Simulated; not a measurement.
**NbP₂: geometry relaxation (part 2 of 2)**

Continued. System: NbP₂ (6 atoms in the cell). Method: DFT PBEsol, scalar-relativistic, plane waves, PAW, no spin polarisation; cutoff 420 eV, 12×12×6 k-mesh, Gaussian smearing of 0.1 eV. The structure derives from a Materials Project entry. It belongs to a series of runs on one base structure; here: relaxed functional: PBEsol.

Geometry of the input (Å; fractional positions):
```
4.4440  -1.6519  0.0000
4.4440  1.6519  0.0000
-3.6822  0.0000  6.6229
Nb 0.8401  0.8401  0.7988
Nb 0.1599  0.1599  0.2012
P  0.5973  0.5973  0.9015
P  0.4027  0.4027  0.0985
P  0.1327  0.1327  0.5264
P  0.8673  0.8673  0.4736
```

Output, continued
```
SCF iter   1: F=—  HF=-11955.851310 eV  |F-HF|=—  |Δ(HF+E_count)|=         —  Δρ=3.77e-5  dr2=1.40e-7  ethr=3.84e-8  ⟨swp⟩=3.2  Hψ=54793  notcnv=0
SCF iter   2: F=—  HF=-11955.851309 eV  |F-HF|=—  |Δ(HF+E_count)|=   1.27e-6  Δρ=1.98e-5  dr2=3.72e-8  ethr=3.04e-10  ⟨swp⟩=2.1  Hψ=10516  notcnv=0
SCF iter   3: F=—  HF=-11955.851309 eV  |F-HF|=—  |Δ(HF+E_count)|=   9.54e-8  Δρ=6.74e-7  dr2=1.43e-10  ethr=8.08e-11  ⟨swp⟩=3.0  Hψ=12576  notcnv=0
iter 4 did not close the SCF: its close was put off for the readings that it lacked (scf_convergence_deferred on its scf_iter line)
SCF iter   4: F=-11955.851309 eV  HF=-11955.851309 eV  |F-HF|=1.82e-12  |Δ(HF+E_count)|=  7.64e-11  Δρ=1.14e-7  dr2=7.23e-12  ethr=1.00e-12  ⟨swp⟩=1.0  Hψ=7029  notcnv=0
iter 5 did not close the SCF: its close was put off for the readings that it lacked (scf_convergence_deferred on its scf_iter line)
SCF iter   5: F=-11955.851309 eV  HF=-11955.851309 eV  |F-HF|=3.64e-12  |Δ(HF+E_count)|=  3.64e-12  Δρ=1.78e-8  dr2=3.63e-13  ethr=1.00e-12  ⟨swp⟩=1.0  Hψ=7018  notcnv=0
iter 6 did not close the SCF: its close was put off for the readings that it lacked (scf_convergence_deferred on its scf_iter line)
SCF iter   6: F=-11955.851309 eV  HF=-11955.851309 eV  |F-HF|=5.46e-12  |Δ(HF+E_count)|=    0.00e0  Δρ=4.24e-9  dr2=4.01e-14  ethr=1.00e-12  ⟨swp⟩=1.0  Hψ=7018  notcnv=0
iter 7 did not close the SCF: its close was put off for the readings that it lacked (scf_convergence_deferred on its scf_iter line)
SCF iter   7: F=-11955.851309 eV  HF=-11955.851309 eV  |F-HF|=3.64e-12  |Δ(HF+E_count)|=  1.82e-12  Δρ=1.15e-9  dr2=2.11e-15  ethr=1.00e-12  ⟨swp⟩=1.0  Hψ=7018  notcnv=0
SCF iter   8: F=-11955.851309 eV  HF=-11955.851309 eV  |F-HF|=1.82e-12  |Δ(HF+E_count)|=    0.00e0  Δρ=2.62e-10  dr2=1.14e-16  ethr=1.00e-12  ⟨swp⟩=2.0  Hψ=18250  notcnv=0
SCF 8 converged in 8 iterations: F = -11955.851309 eV  dr2 = 1.14e-16
relax step   8: F+E_penalty+E_count = -11955.85130887 eV  Δ(F+E_penalty+E_count) = +5.471e-4 eV  max|allowed force component| = 1.012e-3 eV/Å  Δτ_max = 0.0000 Å  P = -0.007 GPa  Ω = 93.713 Å³  stress off target by 1.25e-2 GPa  SCF on the basis re-selected at this cell (its energy is not comparable with the rows above)  (8 SCF iters)
```

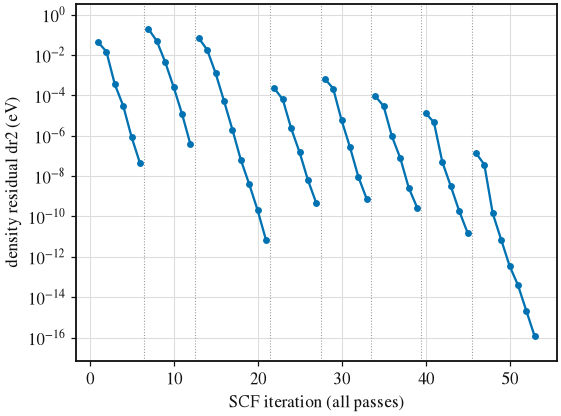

*Convergence of the self-consistent field: density residual dr2 against the SCF iteration. The dotted lines part the SCF passes of the relaxation: geometry steps, rejected trials and re-solves on a re-selected basis.*

The 8 passes take 6 to 9 iterations each, 53 in all.

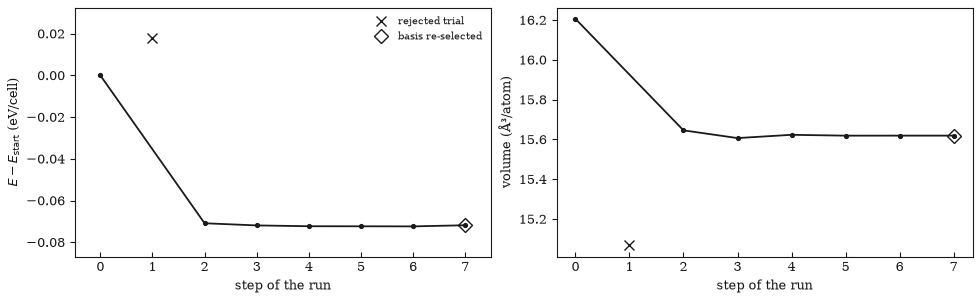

*Progress of the relaxation, step by step (the first geometry is step 0 here and step 1 in the log).*

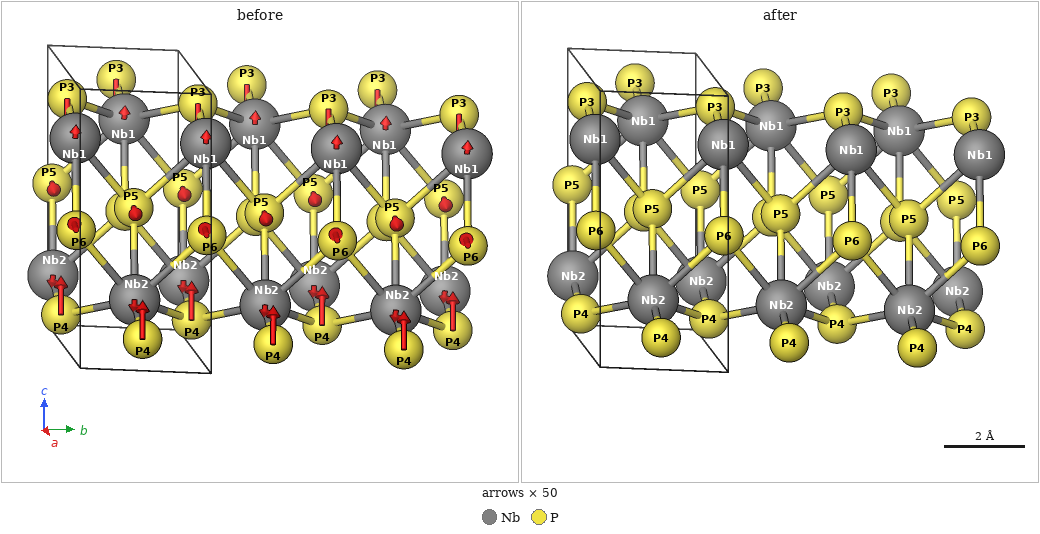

*Before (left) and after (right) the relaxation, at one scale (ball-and-stick view of the cell 2 times as large as that of the calculation, set on its symmetry axes, repeated 1 × 3 × 1, seen at an oblique angle). The red arrows give the displacements (without the part carried along by the change of the cell), magnified 50 times.*

The largest moves relative to the cell, 0.021 Å, are those of P3 and P4. Largest moves by element: P 0.021 Å, Nb 0.007 Å. Cell: a 8.888 → 8.818 Å (−0.8 %), b 3.304 → 3.240 Å (−1.9 %), c 7.578 → 7.495 Å (−1.1 %), β 119.1° → 118.9°. Volume −3.6 %. Among the contacts that change: Nb1–P3 2.626 → 2.588 Å, Nb1–Nb2 2.992 → 2.955 Å, Nb1–P5 2.587 → 2.557 Å, Nb1–P4 2.639 → 2.614 Å. The space group stays C2/m (No. 12). The energy falls by 72.4 meV per cell of the calculation in 6 geometry steps. The largest force component goes from 0.32 to 0.001 eV/Å. Pressure: −5.49 GPa at the start and −0.01 GPa at the end. The line search rejected the trial step at point 1 (counted from 0) and went back. A last SCF at the same geometry on a re-selected plane-wave basis shifts the energy by +0.5 meV per cell of the calculation. (Atoms are counted from 1 in the order of the input.)

```
basis re-selected at this cell: Δ(F+E_penalty+E_count) = +5.471e-4 eV, ΔP = -0.009 GPa vs the last step (what re-selecting the basis moved, of the pressure what is left beyond the Pulay correction that the steps carried, after the strain that the cell walked since its last selection, with what the two solves' SCF thresholds leave and, on support functions, any second-order correction that the steps lacked; it is no measure of the basis error at this ecutwfc). This SCF's stress stands 1.25e-2 GPa from its target on what of the cell is left free (relax.cell.stress_tol is 5.00e-2 GPa) and its largest allowed force component is 1.01e-3 eV/Å (relax.f_tol is 1.00e-2 eV/Å): within both
SCF converged after 8 iterations
Free energy (F): -11955.851309 eV
Harris-Foulkes:  -11955.851309 eV  (|F-HF|=1.82e-12)
Internal energy: -11955.849487 eV  (E = F + TS)
E sigma→0 (E₀):  -11955.850398 eV
Entropy (-TS):   -0.001821 eV (-0.304 meV/atom)
Fermi energy:    13.291028 eV
--- Per-component energies (eV) ---
  E_band       = -126.584009
  E_kinetic    = 1079.291723
  E_local      = -2105.256344  (includes V_loc(G=0)·N_el)
  E_nonlocal   = 375.677925
  E_hartree    = 723.155969
  E_xc         = -598.700163
  E_vxc        = -675.408002  (∫ρ·V_xc dr)
  E_paw        = -8251.381166  (= ΣΔE_a)
  E_vpaw       = -247.201275  (= ΣTr[D̂ρ^β])
  E_aug_tail   = 0.000027  (compensation charges beyond the density's cutoff)
  E_ewald      = -3179.199260
  E_core_change = 0.561802  (= ΣΔE_core)
  E_smearing   = -0.001821  (= −TS)
  E_closure    = -0.000000  (closes the sum)
  Σ components = -11955.851309   (vs F -11955.851309, Δ=0.00e0)
--- Forces (eV/Å), atoms counted from 1 ---
  atom   1  Nb    -0.00007365    -0.00000000     0.00101230
  atom   2  Nb     0.00007365     0.00000000    -0.00101230
  atom   3  P      0.00009804    -0.00000000     0.00006360
  atom   4  P     -0.00009804     0.00000000    -0.00006360
  atom   5  P     -0.00038868    -0.00000000     0.00013358
  atom   6  P      0.00038868     0.00000000    -0.00013358
  max |Σ_I F_I| component: 5.42e-20 eV/Å
--- Stress (GPa, compression-positive) ---
       -0.007673      -0.000000       0.001012
       -0.000000      -0.012537      -0.000000
        0.001012      -0.000000      -0.001891
  P = ⅓ Tr σ = -0.0074 GPa (-0.074 kbar)
--- Band table (eV; the first three rows and the last of 242) ---
  k-point 0: bands = ["-41.3294", "-41.2890", "-17.7236", "-17.5300", "-17.4862", "-17.3550", "-17.3138", "-17.2985", "-0.4838", "1.6248", "3.6297", "5.6771", "6.8727", "8.0735", "8.1089", "10.6518", "11.1098", "11.1182", "11.2152", "11.3554", "12.0710", "12.3960", "12.9885", "14.0257", "14.6466", "15.0156", "16.0633", "17.0151", "17.2524"]
  k-point 1: bands = ["-41.3292", "-41.2891", "-17.7184", "-17.5326", "-17.4858", "-17.3555", "-17.3132", "-17.3019", "-0.3979", "1.4035", "3.7586", "5.6724", "6.9362", "8.0740", "8.2806", "10.5274", "10.7051", "11.0293", "11.3524", "11.4638", "12.2598", "12.3449", "12.7859", "14.3064", "14.6679", "14.8423", "16.1030", "17.0972", "17.1333"]
  k-point 2: bands = ["-41.3289", "-41.2895", "-17.7072", "-17.5386", "-17.4848", "-17.3565", "-17.3122", "-17.3088", "-0.1635", "0.9511", "3.9506", "5.6583", "7.1816", "8.0440", "8.6086", "9.8811", "10.7751", "10.9858", "11.2731", "11.4346", "12.1786", "12.5658", "12.6859", "13.8724", "15.0389", "15.3285", "16.1212", "16.7365", "16.7899"]
  k-point 241: bands = ["-41.3286", "-41.2892", "-17.7209", "-17.5637", "-17.4840", "-17.3575", "-17.3130", "-17.3016", "1.1732", "1.5672", "2.4807", "3.2115", "7.5062", "7.5546", "10.7239", "11.1510", "11.2162", "11.3366", "11.3826", "12.1004", "12.4142", "12.5297", "13.3997", "13.8212", "14.6343", "14.8620", "15.4706", "16.4629", "16.4895"]
--- Relaxed structure (7 steps of the walk, 6 accepted, 1 SCFs on fresh bases) ---
  F+E_penalty+E_count = -11955.85130887 eV   max|allowed force component| = 1.012e-3 eV/Å   (the final SCF, on the basis selected at the relaxed cell)
  cell:  # Å, volume = 93.7131 Å³
    - [4.409045986924536, -1.6201915728171845, 0.009106685609213822]
    - [4.409045986924536, 1.6201915728171845, 0.009106685609213822]
    - [-3.639706893039868, 0.0, 6.551811662596953]
  atoms:
    - { symbol: Nb, position: [0.8407428690519261, 0.8407428690519261, 0.7999484683883469] }
    - { symbol: Nb, position: [0.15925713094807406, 0.15925713094807406, 0.20005153161165296] }
    - { symbol: P, position: [0.59721335493475, 0.59721335493475, 0.8986474326844038] }
    - { symbol: P, position: [0.40278664506524997, 0.40278664506524997, 0.10135256731559607] }
    - { symbol: P, position: [0.13438313954350223, 0.13438313954350223, 0.5259157123579323] }
    - { symbol: P, position: [0.865616860456498, 0.865616860456498, 0.47408428764206756] }
```

Trajectory as extended XYZ (Å, eV, eV/Å), 8 frames, from step=1 to step=8
```
6
Lattice="4.4440 -1.6519 0.0000 4.4440 1.6519 0.0000 -3.6822 0.0000 6.6229" Properties=species:S:1:pos:R:3:forces:R:3 step=1 energy=-11955.77946 pressure_GPa=-5.49
Nb    4.5258    0.0000    5.2906    0.0244   0.0000   0.0938
Nb    0.6800    0.0000    1.3323   -0.0244   0.0000  -0.0938
P     1.9891    0.0000    5.9707   -0.0054   0.0000  -0.0022
P     3.2166    0.0000    0.6522    0.0054   0.0000   0.0022
P    -0.7591    0.0000    3.4862    0.3180   0.0000   0.0263
P     5.9648    0.0000    3.1367   -0.3180   0.0000  -0.0263
6
Lattice="4.4206 -1.5780 0.0223 4.4206 1.5780 0.0223 -3.6297 0.0000 6.4616" Properties=species:S:1:pos:R:3:forces:R:3 step=2 energy=-11955.76140 pressure_GPa=5.67 accepted=F
Nb    4.5337    0.0000    5.2205   -0.1434   0.0000  -0.4602
Nb    0.6779    0.0000    1.2857    0.1434   0.0000   0.4602
P     2.0333    0.0000    5.8061   -0.0012   0.0000   0.0250
P     3.1783    0.0000    0.7001    0.0012   0.0000  -0.0250
P    -0.7318    0.0000    3.3982    0.1409   0.0000   0.0644
P     5.9435    0.0000    3.1080   -0.1409   0.0000  -0.0644
6
Lattice="4.4134 -1.6234 0.0060 4.4134 1.6234 0.0060 -3.6478 0.0000 6.5460" Properties=species:S:1:pos:R:3:forces:R:3 step=3 energy=-11955.85035 pressure_GPa=-0.27
Nb    4.5026    0.0000    5.2465   -0.0037   0.0000  -0.0393
Nb    0.6763    0.0000    1.3116    0.0037   0.0000   0.0393
P     1.9934    0.0000    5.8903   -0.0117   0.0000   0.0011
P     3.1855    0.0000    0.6678    0.0117   0.0000  -0.0011
P    -0.7402    0.0000    3.4445    0.1424   0.0000   0.0115
P     5.9191    0.0000    3.1136   -0.1424   0.0000  -0.0115
6
Lattice="4.4097 -1.6195 0.0092 4.4097 1.6195 0.0092 -3.6401 0.0000 6.5486" Properties=species:S:1:pos:R:3:forces:R:3 step=4 energy=-11955.85139 pressure_GPa=0.12
Nb    4.5021    0.0000    5.2526    0.0148   0.0000   0.0118
Nb    0.6772    0.0000    1.3144   -0.0148   0.0000  -0.0118
P     1.9959    0.0000    5.8959   -0.0048   0.0000   0.0018
P     3.1834    0.0000    0.6710    0.0048   0.0000  -0.0018
P    -0.7343    0.0000    3.4465    0.0864   0.0000   0.0063
P     5.9136    0.0000    3.1205   -0.0864   0.0000  -0.0063
6
Lattice="4.4101 -1.6202 0.0104 4.4101 1.6202 0.0104 -3.6387 0.0000 6.5508" Properties=species:S:1:pos:R:3:forces:R:3 step=5 energy=-11955.85178 pressure_GPa=-0.05
Nb    4.5055    0.0000    5.2585   -0.0071   0.0000  -0.0131
Nb    0.6761    0.0000    1.3131    0.0071   0.0000   0.0131
P     1.9981    0.0000    5.8989   -0.0003   0.0000   0.0003
P     3.1834    0.0000    0.6727    0.0003   0.0000  -0.0003
P    -0.7275    0.0000    3.4496   -0.0181   0.0000  -0.0184
P     5.9091    0.0000    3.1220    0.0181   0.0000   0.0184
6
Lattice="4.4089 -1.6203 0.0074 4.4089 1.6203 0.0074 -3.6422 0.0000 6.5531" Properties=species:S:1:pos:R:3:forces:R:3 step=6 energy=-11955.85181 pressure_GPa=0.00
Nb    4.4990    0.0000    5.2545    0.0132   0.0000   0.0041
Nb    0.6766    0.0000    1.3133   -0.0132   0.0000  -0.0041
P     1.9930    0.0000    5.8978   -0.0053   0.0000  -0.0016
P     3.1827    0.0000    0.6700    0.0053   0.0000   0.0016
P    -0.7298    0.0000    3.4468   -0.0088   0.0000   0.0121
P     5.9055    0.0000    3.1210    0.0088   0.0000  -0.0121
6
Lattice="4.4090 -1.6202 0.0091 4.4090 1.6202 0.0091 -3.6397 0.0000 6.5518" Properties=species:S:1:pos:R:3:forces:R:3 step=7 energy=-11955.85186 pressure_GPa=0.00
Nb    4.5022    0.0000    5.2564   -0.0001   0.0000   0.0010
Nb    0.6762    0.0000    1.3136    0.0001   0.0000  -0.0010
P     1.9955    0.0000    5.8986    0.0001   0.0000   0.0001
P     3.1829    0.0000    0.6714   -0.0001   0.0000  -0.0001
P    -0.7292    0.0000    3.4481   -0.0004   0.0000   0.0001
P     5.9076    0.0000    3.1219    0.0004   0.0000  -0.0001
6
Lattice="4.4090 -1.6202 0.0091 4.4090 1.6202 0.0091 -3.6397 0.0000 6.5518" Properties=species:S:1:pos:R:3:forces:R:3 step=8 energy=-11955.85131 pressure_GPa=-0.01
Nb    4.5022    0.0000    5.2564   -0.0001   0.0000   0.0010
Nb    0.6762    0.0000    1.3136    0.0001   0.0000  -0.0010
P     1.9955    0.0000    5.8986    0.0001   0.0000   0.0001
P     3.1829    0.0000    0.6714   -0.0001   0.0000  -0.0001
P    -0.7292    0.0000    3.4481   -0.0004   0.0000   0.0001
P     5.9076    0.0000    3.1219    0.0004   0.0000  -0.0001
```

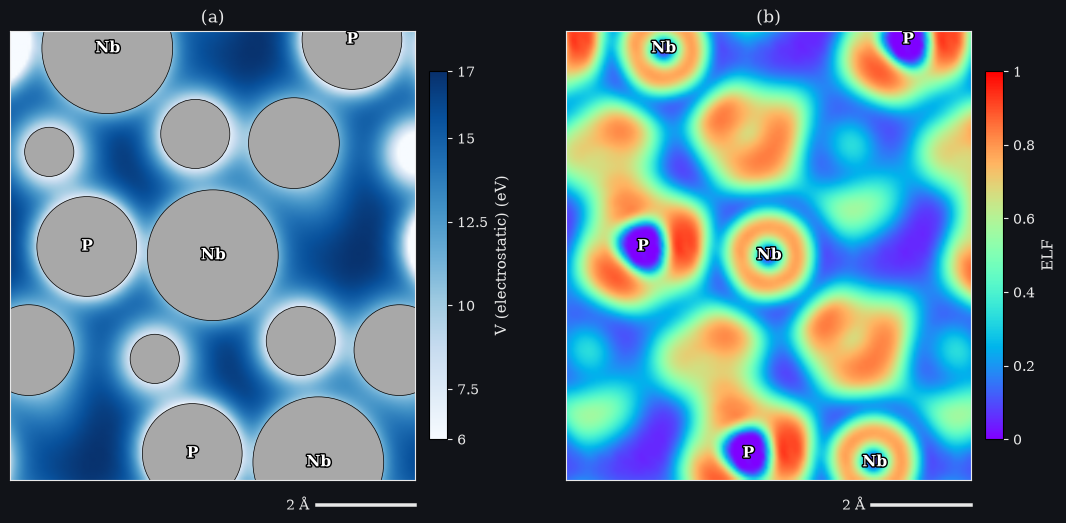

*(a) electrostatic potential (local pseudopotential plus Hartree) felt by an electron; (b) ELF on the (110) plane of the conventional cell. Grey discs, where drawn, cover atomic cores.*

Nb–P (2.56 Å): the ELF is about 0.50 at the midpoint. The strong features right at Nb lie inside the PAW spheres (semicore, d or f shells) and say nothing about bonding. Outside the cores the potential energy rises away from the atoms and is highest about 1.9 Å from the nearest atoms; outside the discs it spans about 10 eV, and its zero is arbitrary. The plotted fields are those of the smooth pseudo-waves, so they aren't physical inside the PAW spheres.

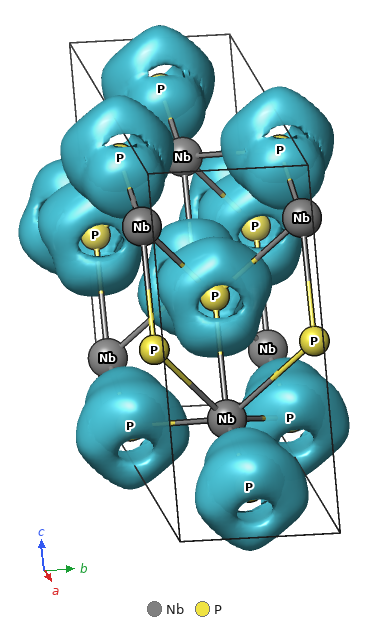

*Isosurface of the electron localisation function at 0.7 (cyan), seen at an oblique angle. Core shells and regions of very low density are left out. Sticks mark near contacts. The outline is the cell set on symmetry axes.*

Profiles from the grid: P–P (2.21 Å): the ELF peaks at about 0.90 between the atoms, which marks a covalent bond. Nb–P (2.56 Å): the ELF is about 0.50 at the midpoint.

Cost: the PBEsol cell relaxation behind this (6 atoms in its input) took 5.7 min of wall time on one thread of Arm Neoverse V2, with a peak memory of 0.76 GiB. The command was `dft run input.yaml --threads 1 --pin off --max-ram 2560MiB --backend cpu --events-out ev --progress --plain --runs-dir out`. The host was shared with other jobs. The program was a development build.
